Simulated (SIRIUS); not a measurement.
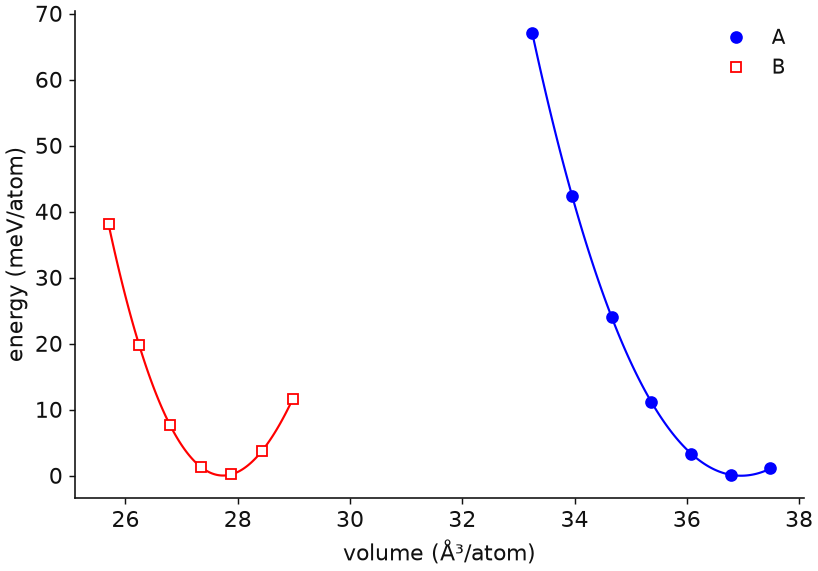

The figure compares two calculations of the energy against volume, each curve from its own zero. The first is for LaBi, space group Fm-3m (No. 225).

The cell holds 2 atoms.

How it was computed, with SIRIUS 7.12.0: all-electron LAPW DFT, no spin polarisation; energies at scaled volumes of the given cell, shape and fractions fixed, counted from the fit's minimum, third-order Birch-Murnaghan fit. Level: PBE.

- k mesh: 7×7×7
- occupations: Fermi–Dirac
- smearing width: 0.05 eV
- potentials: all electron FP LAPW
- program settings: basis apw+lo standard, gk cutoff 3.51 1/bohr, pw cutoff 20 1/bohr

In the second, Bi is replaced by P on all its sites, which gives LaP in the same structure. The second calculation uses k mesh 8×8×8.

> Which of A and B is the second calculation, and what did the change do?

B. The equilibrium volume falls from 36.97 to 27.74 Å³/atom (−25 %) and the bulk modulus rises from 48.1 to 71.9 GPa (+49 %).

For LaBi, limits of the calculation: spin-orbit coupling left out, heavy elements.

V0 and the bulk modulus come from third-order Birch–Murnaghan fits.

Of two timed runs behind this (PBE equation of state; inputs of 2 atoms), the shorter took 8.3 min of wall time and the longer 14 min, on one thread of AMD EPYC 9R45 (Zen 5) or Arm Neoverse N1. The hosts were shared with other jobs.
